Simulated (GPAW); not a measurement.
System: AgI (space group F-43m).

How it was computed, with GPAW 26.7.0: PAW DFT in plane waves, on a grid or in atomic orbitals, no spin polarisation; energies at scaled volumes of the given cell, shape and fractions fixed, counted from the fit's minimum, third-order Birch-Murnaghan fit. All runs: no spin polarisation.

| setting | value |
| --- | --- |
| k mesh | 7×7×7 |
| occupations | Fermi–Dirac |
| smearing width | 0.05 eV |
| wave cutoff | 600 eV |

Settings that differ: PBEsol: potentials PAW-data-sets-made-by gpaw-setup-for-the-functional; LDA: potentials GPAW-PAW-data-sets-(gpaw-data-1.2.1).

What does the calculation give for the pressure against volume, with one curve for each functional? The cases: PBEsol; LDA.

The fitted equilibrium volumes, smallest first, are LDA 32.299, PBEsol 33.868 Å³/atom. The fitted bulk moduli, smallest first, are PBEsol 34, LDA 41 GPa. For PBEsol, the pressure falls from 2.44 GPa at volume 31.87 Å³/atom to −1.72 GPa at 35.94 Å³/atom, and changes sign near 33.86 Å³/atom. For LDA, the pressure falls from 0.56 GPa at volume 31.87 Å³/atom to −3.30 GPa at 35.94 Å³/atom, and changes sign near 32.30 Å³/atom.

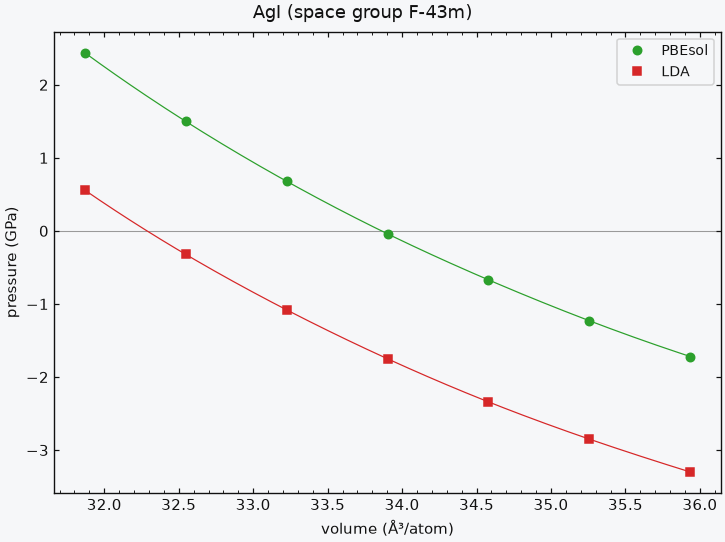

Wall time of the runs with 2 atoms in the input: PBEsol equation of state, 2 min on one thread of Arm Neoverse V2; LDA equation of state, 2.1 min on one thread of Arm Neoverse V1. This isn't a like-for-like benchmark. The hosts were shared with other jobs.
